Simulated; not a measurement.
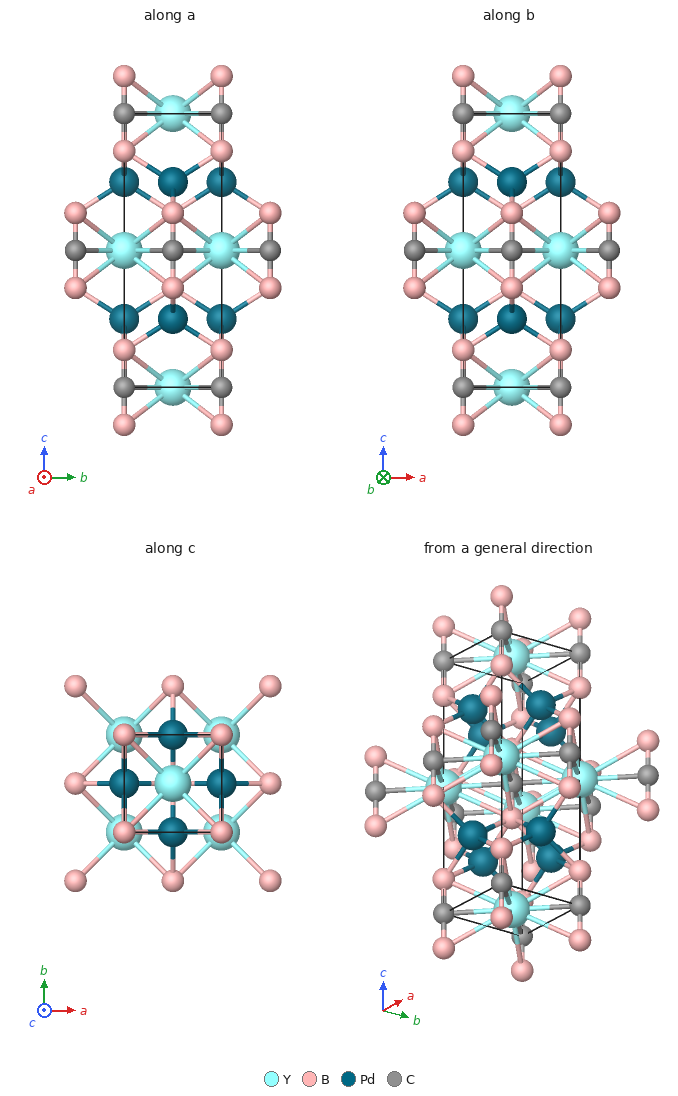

An orthographic ball-and-stick view of the structure, along the a axis, along the b axis, along the c axis and from a general direction. Atoms at the boundary of the conventional unit cell (the box) are drawn once for each face, edge or corner they touch. Some atoms of the next cells are drawn as well.

Edges and angles: a = 3.78 Å, b = 3.78 Å, c = 10.62 Å, α = 90.00°, β = 90.00°, γ = 90.00°.

The composition is YB₂Pd₂C.

### Which of the Bravais lattices applies?

Body-centred tetragonal.

### Which of the 230 space groups is it?

I4/mmm (No. 139), with Y on 2b, B on 4e, Pd on 4d and C on 2a.

### What does the coordination shell of C look like?

Each C has four Y and two B in a distorted octahedral arrangement (about 2.7 Å to Y, 1.5 Å to B).

### What lies around Y?

Eight B and four C (about 3.0 Å to B, 2.7 Å to C). Some metal-metal contacts may not be counted.

### Does the bonding give isolated units, chains, sheets or a framework?

The bonds build a three-dimensional framework.

It goes back to a structure listed in the Materials Project. The cell was then strained or its atoms displaced on purpose. A calculation with the program used it as input.

Timing: the PBE single point behind this (6 atoms in its input) took 54 s (wall time) on one thread of Arm Neoverse V1, with a peak memory of 1 GiB. Launch command: `dft run input.yaml --threads 1 --pin off --max-ram 2560MiB --backend cpu --events-out ev --progress --plain --runs-dir out`. The host was shared, and the program was a development build.
